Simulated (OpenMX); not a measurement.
# InP: 7 runs along one coordinate

System: InP (P6₃mc, 4 atoms in the cell).
Method: Kohn-Sham DFT of a periodic cell, LDA, OpenMX 2013 LDA set, no spin polarisation (OpenMX 3.8.5).

The 7 runs differ only in the geometry, by an even scaling of the cell at fixed fractional positions. The structure derives from a Materials Project entry.

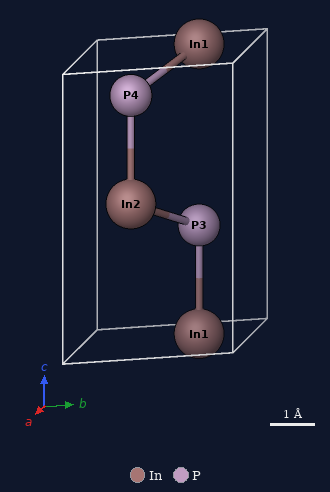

Figure 1. The structure of run 4 (ball-and-stick view of the cell of the calculation, seen slightly off an axis; atoms are numbered from 1 in the order of the input). An atom can appear more than once, as a periodic image.

## Input of run 4
```
System.CurrrentDirectory             ./
System.Name                          InP
DATA.PATH                            ./DFT_DATA13
level.of.stdout                      1
level.of.fileout                     0
Species.Number                       2
<Definition.of.Atomic.Species
  In  In7.0-s3p2d2           In_CA13
  P   P7.0-s2p2d1f1          P_CA13
Definition.of.Atomic.Species>

Atoms.Number                         4
Atoms.SpeciesAndCoordinates.Unit     FRAC
<Atoms.SpeciesAndCoordinates
    1  In    0.3333333333    0.6666666667    0.0001962500   6.500  6.500
    2  In    0.6666666667    0.3333333333    0.5001962500   6.500  6.500
    3  P     0.3333333333    0.6666666667    0.3748047500   2.500  2.500
    4  P     0.6666666667    0.3333333333    0.8748047500   2.500  2.500
Atoms.SpeciesAndCoordinates>

Atoms.UnitVectors.Unit               Ang
<Atoms.UnitVectors
     4.1681106533    0.0000000000    0.0000000000
    -2.0840553266    3.6096897115    0.0000000000
     0.0000000000    0.0000000000    6.8399900700
Atoms.UnitVectors>

scf.XcType                           LDA
scf.SpinPolarization                 off
scf.ElectronicTemperature            580.226
scf.energycutoff                     500.0
scf.maxIter                          100
scf.EigenvalueSolver                 band
scf.Kgrid                            7 7 5
scf.Mixing.Type                      rmm-diisk
scf.Init.Mixing.Weight               0.05
scf.Min.Mixing.Weight                0.001
scf.Max.Mixing.Weight                0.3
scf.Mixing.History                   25
scf.Mixing.StartPulay                8
scf.criterion                        1.0e-8
scf.stress.tensor                    on
MD.Type                              nomd
Band.dispersion                      on
Band.Nkpath                          9
<Band.kpath
   17   0.000000  0.000000  0.000000    0.500000  0.000000  0.000000  G M
   10   0.500000  0.000000  0.000000    0.333333  0.333333  0.000000  M K
   20   0.333333  0.333333  0.000000    0.000000  0.000000  0.000000  K G
    9   0.000000  0.000000  0.000000    0.000000  0.000000  0.500000  G A
   17   0.000000  0.000000  0.500000    0.500000  0.000000  0.500000  A L
   10   0.500000  0.000000  0.500000    0.333333  0.333333  0.500000  L H
   20   0.333333  0.333333  0.500000    0.000000  0.000000  0.500000  H A
    9   0.500000  0.000000  0.500000    0.500000  0.000000  0.000000  L M
    9   0.333333  0.333333  0.000000    0.333333  0.333333  0.500000  K H
Band.kpath>
```

Command:
```bash
openmx InP.dat -nt 1 > InP.std
```

Lattice vectors (Å) and fractional positions of run 4:
```
   4.168111    0.000000    0.000000
  -2.084055    3.609690    0.000000
   0.000000    0.000000    6.839990
In  0.333333  0.666667  0.000196
In  0.666667  0.333333  0.500196
P   0.333333  0.666667  0.374805
P   0.666667  0.333333  0.874805
```

Run 5 has the same physical settings and fractional positions; its lattice vectors (Å) are:
```
   4.195715    0.000000    0.000000
  -2.097857    3.633596    0.000000
   0.000000    0.000000    6.885289
```

## Results, with one run withheld

```csv
run,volume per atom (Å³),"free energy per atom, from the lowest run given (meV)",gap on the mesh (eV)
1,24.184,10.96,0.95
2,24.699,2.96,0.82
3,25.213,0.00,0.69
4,25.728,1.55,0.56
5,26.242,?,?
6,26.757,16.17,0.32
7,27.272,28.49,0.20
```

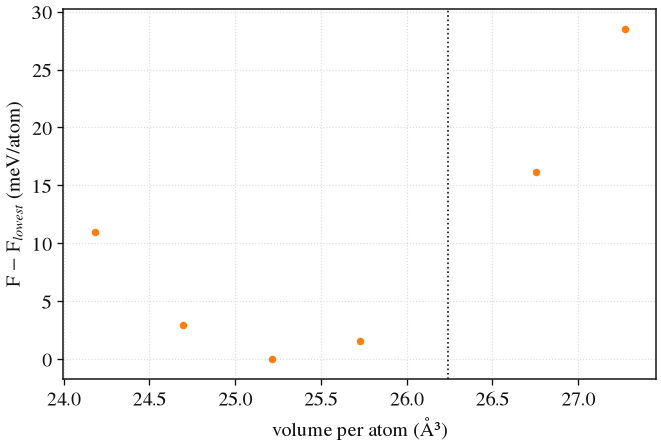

Figure 2. Free energy per atom of the runs given; the dotted line marks run 5.

What should run 5 give?

A cubic polynomial in V^(−2/3) (the Birch–Murnaghan form), fitted to the 6 runs given, misses them by at most 0.01 meV per atom. With x = V^(−2/3) − 0.11511 Å⁻², it reads F = 0.79209 − 1713.7 x + 8.8265e+05 x² + 2.3397e+06 x³ (meV per atom). At run 5 it gives 7.07 meV per atom, and the run itself gives 7.07. The fit has its minimum at 25.286 Å³ per atom, where V d²F/dV² gives 67.5 GPa. Cell shape and fractional positions are held, so this is the stiffness under even scaling; the relaxed bulk modulus wasn't computed. The gap on the mesh goes, without turning, from 0.95 eV in run 1 to 0.20 eV in run 7; run 5 has 0.44 eV. These are gaps of this functional on this mesh, which can miss the band edges; they aren't the measured gap.

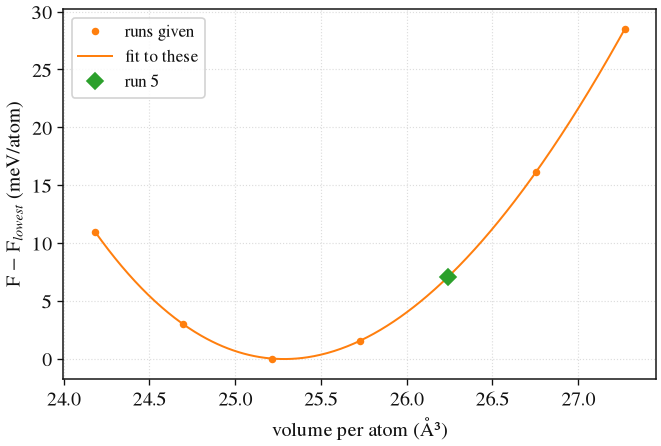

Figure 3. The fit and the withheld run.

## Some lines of the output (run 5)
```
[...]
  Cell_Volume =    708.371796856660 (Bohr^3)
        Total energy (Hartree) at MD = 1
   kloop=0
   kloop=1
   kloop=122
```

Notes: Points of doubt noted for this run: few d functions beyond semicore. With a small basis of atomic orbitals these values can differ much from converged plane-wave results.

Wall-clock times with 4 atoms in the input: LDA single point (6 runs), 90 s to 1.9 min each; LDA band structure, 1.7 min. They ran on one thread of AMD EPYC 9R45 (Zen 5). The times give a sense of scale, and aren't a controlled comparison. The hosts were shared, so the times are rough.
